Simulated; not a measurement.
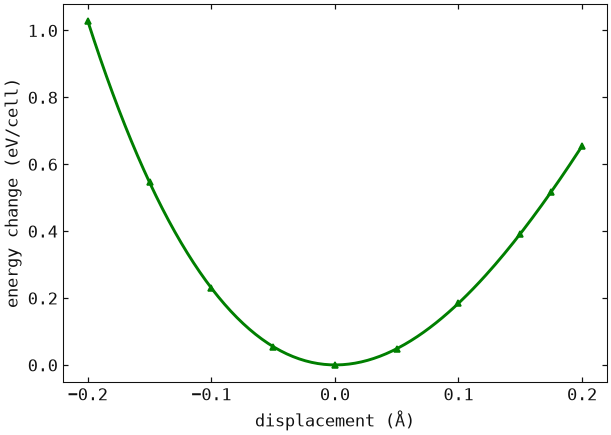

Plotted: energy change against displacement for BN, space group Fmm2 (No. 42).

Structure:
```
CELL_PARAMETERS angstrom
0.00000 3.49532 2.16609
1.25163 0.00000 2.16609
1.25163 3.49532 0.00000
ATOMIC_POSITIONS crystal
B 0.00005 0.00005 0.99995
N 0.66665 0.66665 0.33335
```

How it was computed, with an electronic-structure code: all atoms of one element of a crystal moved along a line, all else fixed, by plane-wave density functional theory with PAW datasets, free energies less that of the undisturbed cell, pressure positive in compression; scalar-relativistic. Level: LDA, no spin polarisation.

wave cutoff 420 eV; k mesh 12×12×12; occupations Gaussian; smearing width 0.05 eV; k shift (0, 0, 0) (mesh steps); start as given; moved element B; direction (0, 0, 1) (Cartesian unit vector).

From this curve and the settings, what does the calculation give for the force along the direction (sum over moved atoms), pressure and gap on the k mesh at the same points?

The force along the direction (sum over moved atoms) falls from 11.5 eV/Å at displacement −0.200 Å to −5.7 eV/Å at 0.200 Å, and changes sign near 0.000 Å. The pressure goes from 14.1 GPa at displacement −0.200 Å to 7.3 GPa at 0.200 Å, not monotonically, with a low of −4.2 GPa at 0.000 Å, and changes sign near −0.101 Å and 0.113 Å. The gap on the k mesh stays open and runs from 1.936 eV at displacement −0.200 Å to 3.014 eV at 0.200 Å, with its largest value, 4.141 eV, at 0.100 Å.

| displacement (Å) | force along the direction (sum over moved atoms) (eV/Å) | pressure (GPa) | gap on the k mesh (eV) |
| --- | --- | --- | --- |
| −0.200 | 11.5 | 14.1 | 1.936 |
| −0.150 | 7.9 | 5.6 | 2.545 |
| −0.100 | 4.8 | −0.1 | 3.020 |
| −0.050 | 2.2 | −3.2 | 3.350 |
| 0.000 | 0.0 | −4.2 | 3.656 |
| 0.050 | −1.9 | −3.4 | 4.014 |
| 0.100 | −3.5 | −1.0 | 4.141 |
| 0.150 | −4.8 | 2.7 | 3.669 |
| 0.175 | −5.3 | 4.9 | 3.332 |
| 0.200 | −5.7 | 7.3 | 3.014 |

Limits of the calculation: reference crystal is not relaxed.

Run times: 10 of the runs behind this (LDA single point; inputs of 2 atoms) needed 4.1 to 6.7 s of wall time each (median 4.6 s), on one thread (processor not recorded). The program was a development build.
